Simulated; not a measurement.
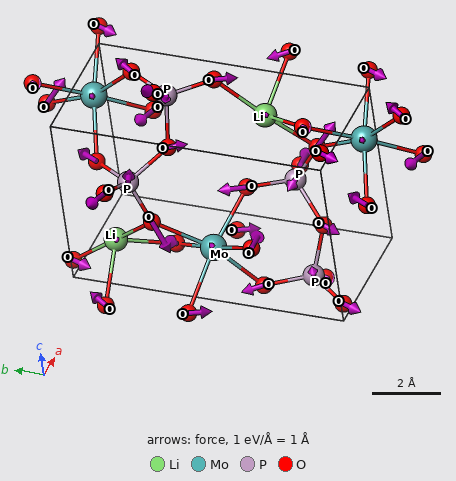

Starting geometry of crystalline LiMoP₂O₇ (set up in P2_1) with the computed forces as purple arrows. A ball-and-stick model of the cell of the calculation, seen from a free direction.

Computed with DFT, PBE, plane-wave PAW, default files, scalar-relativistic. (plane-wave cutoff 420 eV; k-point mesh 5 × 3 × 3; occupations fermi dirac; smearing width 0.02 eV; collinear spin; atoms relaxed in a fixed cell; force threshold 0.02 eV/Å; at most 60 steps)

### What follows when this structure is relaxed?

It isn't relaxed: the largest force vector, on O atoms, is 1.33 eV/Å. The final displacements follow the starting forces only in part (cosine between the two patterns 0.36). The largest moves, 0.10 Å, are those of Li atoms. By element the largest moves are Li 0.10 Å, O 0.07 Å, P 0.03 Å, Mo 0.02 Å. The cell stays as it was. Near-neighbour distances that change, for instance: Li–O 2.143 → 2.048 Å, Li–O 2.081 → 2.020 Å, Li–O 1.988 → 1.956 Å, O–P 1.493 → 1.518 Å. Among the angles between lasting bonds that change: Mo–O–P 139.1° → 135.3°, O–Li–O 103.4° → 106.5°, Li–O–P 128.1° → 130.8°. The space group stays P2_1 (No. 4). The energy falls by 0.155 eV per cell of the calculation in 7 accepted moves (8 points after the start). Largest force component: 1.3 eV/Å at the start, 0.019 eV/Å at the end. 1 step only repeated the SCF at the same geometry.

The run behind this (22 atoms in its input) needed 5.3 min of wall time on 4 threads (processor not recorded). Command: `dft run input.yaml --threads 4 --pin off --max-ram 8192MiB --backend cpu --events-out ev --progress --plain --runs-dir out`. The program was a development build.
